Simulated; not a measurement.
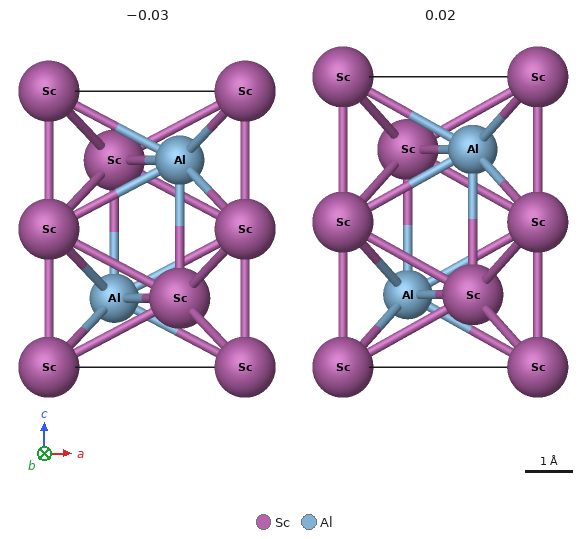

Solid Sc2Al (set up in P6_3/mmc), under uniaxial strain along c (a, b relaxed, atoms fixed by symmetry), with energies (extrapolated to zero smearing) counted from the relaxed crystal, which is the row at zero. The picture shows the first and the last member. Style: ball-and-stick. Shown: the cell of the calculation, along the b axis.

Computed with an electronic-structure code: DFT r2SCAN, scalar-relativistic, plane waves, PAW. Settings: plane-wave cutoff 500 eV; k-point mesh 12 × 12 × 6; occupations gaussian; smearing width 0.1 eV; no spin polarisation; force threshold 0.008 eV/Å.

| strain | energy (meV/atom) | a (Å) | c (Å) |
| --- | --- | --- | --- |
| −0.03 | 8.48 | 4.908 | 5.978 |
| −0.02 | 3.56 | 4.902 | 6.040 |
| −0.01 | ? | ? | ? |
| 0.0 | 0.00 | 4.888 | 6.163 |
| 0.01 | 0.91 | 4.881 | 6.225 |
| 0.02 | 3.49 | 4.875 | 6.287 |

### Estimate the missing row from the others, and compare with the calculation.

A parabola through three neighbouring rows (−0.03, −0.02, 0.0) gives, with Lagrange weights, (−0.3333)(8.48) + (1.0000)(3.56) + (0.3333)(0.00) = 0.73 meV/atom. The calculation gives 0.82 meV/atom (a = 4.895 Å, c = 6.102 Å). The estimate is 0.09 meV/atom too low. From the first member to the last: Al–Sc 2.989 → 3.143 Å, Sc–Sc 2.989 → 3.143 Å, Al–Sc 2.834 → 2.814 Å.

The whole series:

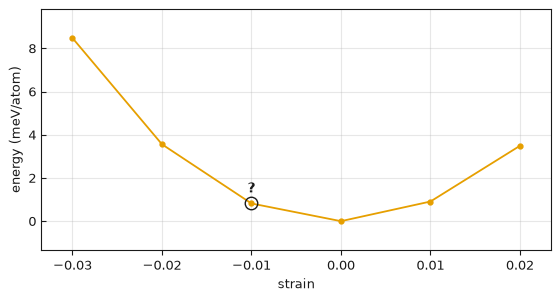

Whether another phase lies lower wasn't checked.

Wall time of the runs with 6 atoms in the input, where recorded: r2SCAN single point, 43 s; r2SCAN cell relaxation (5 runs), 5.8 to 6.4 min each. They ran on one thread of Arm Neoverse V1. Launch command: `dft run input.yaml --threads 1 --pin off --max-ram 2560MiB --backend cpu --events-out ev --progress --plain --runs-dir out`. The times give a sense of scale, and aren't a controlled comparison. The hosts were shared with other jobs. The program was a development build.
